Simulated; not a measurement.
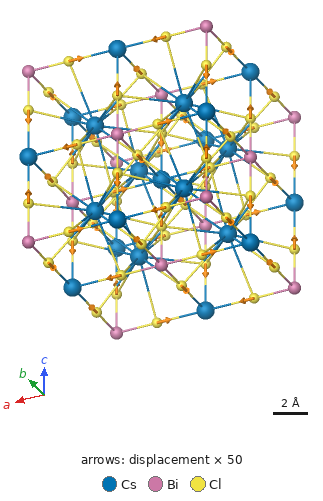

This is a relaxation of solid Cs$_{3}$BiCl$_{6}$ (built on the database structure type). The starting structure is drawn; orange arrows show the displacements (the part carried along by the change of the cell is left out), 50 times their true length.

The picture is a ball-and-stick view of the conventional cell (4 times the calculation's cell), seen from a free direction. Lengths and directions refer to the drawn axes.

Level of theory: DFT, PBEsol, plane waves, PAW.

Input file:
```yaml
crystal:
  lattice:
    - [0.0, 5.998179, 5.998179]
    - [5.998179, 0.0, 5.998179]
    - [5.998179, 5.998179, 0.0]
  atoms:
    - { symbol: Cs, position: [0.75, 0.75, 0.75] }
    - { symbol: Cs, position: [0.25, 0.25, 0.25] }
    - { symbol: Cs, position: [0.5, 0.5, 0.5] }
    - { symbol: Bi, position: [0.0, 0.0, 0.0] }
    - { symbol: Cl, position: [0.772982, 0.227018, 0.227018] }
    - { symbol: Cl, position: [0.227018, 0.227018, 0.772982] }
    - { symbol: Cl, position: [0.227018, 0.772982, 0.772982] }
    - { symbol: Cl, position: [0.227018, 0.772982, 0.227018] }
    - { symbol: Cl, position: [0.772982, 0.227018, 0.772982] }
    - { symbol: Cl, position: [0.772982, 0.772982, 0.227018] }
kpoints:
  mp_grid: { grid: [4, 4, 4] }
hamiltonian:
  xc: pbesol
scf:
  occupations: { method: fermi_dirac, width: 0.03 }
relax:
  f_tol: 0.01
  cell: {}
  max_steps: 120
```

Command:
```bash
dft run input.yaml --threads 4 --pin off --max-ram 4608MiB --backend cpu --events-out ev --progress --plain --runs-dir out
```

Which element moves most?

Chlorine: up to 0.021 Å, against 0.000 Å for caesium.

Describe the change and its energy.

Over 4 accepted moves (5 points after the start) the energy falls by 7.1 meV per atom. The largest force component goes from 0.11 to 0.00091 eV/Å. Pressure: −0.91 GPa at the start and 0.00 GPa at the end. The SCF was repeated once at an unchanged geometry on a basis and grid sized afresh for the cell, which shifted the energy by 0.1 meV per atom at most. The largest moves relative to the cell, 0.021 Å, are those of Cl5, Cl6, Cl7, Cl8, Cl9 and Cl10. Cl8 goes along +b. Cs and Bi stay in place. The drawn cell changes as follows: a = b = c 11.996 → 11.751 Å (−2.0 %); the volume changes by −6.0 %. Some distances before and after: Cs1–Cl10 4.250 → 4.162 Å, Cs3–Cl10 3.275 → 3.187 Å, Bi4–Cl10 2.723 → 2.688 Å. The space group stays Fm-3m (No. 225). Cost: 66 s on 4 threads of Intel(R) Xeon(R) Processor @ 2.50GHz (Skylake/Cascade Lake), with other jobs on the host, peak memory 1 GiB.
